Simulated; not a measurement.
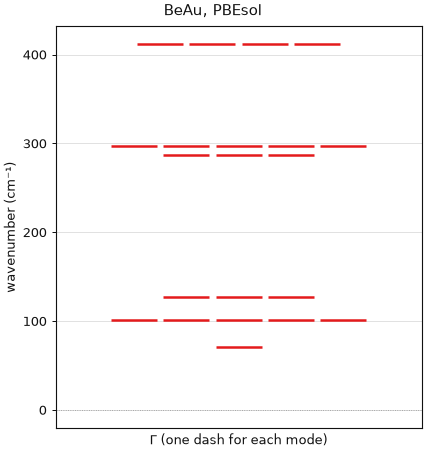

Caption: Zone-centre optical phonon frequencies (the three acoustic modes are left out) for BeAu, space group P2_13 (No. 198).

No frequency is imaginary, so the structure is stable to these displacements (zone-boundary modes weren't tested here). The highest mode lies at 415.4 cm⁻¹. The optical modes lie at 70.6, 101.5 (×2), 102.9 (×3), 126.8 (×3), 287.4 (×3), 297.0 (×2), 300.4 (×3), 411.4 (×3), 415.4 cm⁻¹.

How it was computed, with an electronic-structure code: harmonic phonon frequencies at the zone centre with atoms at rest in the given cell, without the long-range term of polar modes, the three translations left out, imaginary frequencies are negative; plane waves with PAW datasets, Γ-centred k mesh. Level: PBEsol, no spin polarisation.

wave cutoff 420 eV; k mesh 8×8×8; occupations Fermi–Dirac; smearing width 0.15 eV; pressure 0 GPa; phonon method linear response.

The given structure:
```cif
data_structure
_symmetry_space_group_name_H-M 'P 1'
_symmetry_Int_Tables_number 1
_cell_length_a 4.6598
_cell_length_b 4.6598
_cell_length_c 4.6598
_cell_angle_alpha 90.000
_cell_angle_beta 90.000
_cell_angle_gamma 90.000
_cell_volume 101.18
loop_
_atom_site_label
_atom_site_type_symbol
_atom_site_fract_x
_atom_site_fract_y
_atom_site_fract_z
_atom_site_occupancy
Be1 Be 0.84585 0.84585 0.84585 1
Be2 Be 0.65415 0.15415 0.34585 1
Be3 Be 0.34585 0.65415 0.15415 1
Be4 Be 0.15415 0.34585 0.65415 1
Au1 Au 0.15328 0.15328 0.15328 1
Au2 Au 0.34672 0.84672 0.65328 1
Au3 Au 0.65328 0.34672 0.84672 1
Au4 Au 0.84672 0.65328 0.34672 1
```

Note: metal sensitive to the k mesh.

Timing: the PBEsol phonon run behind this took 4.8 min (wall time) on 2 threads of Arm Neoverse V1, with a peak memory of 3.6 GiB. Launch command: `dft run input.yaml --threads 2 --pin off --max-ram 7168MiB --backend cpu --events-out ev --progress --plain --runs-dir out`. The host was shared, so the time is rough. The program was a development build.
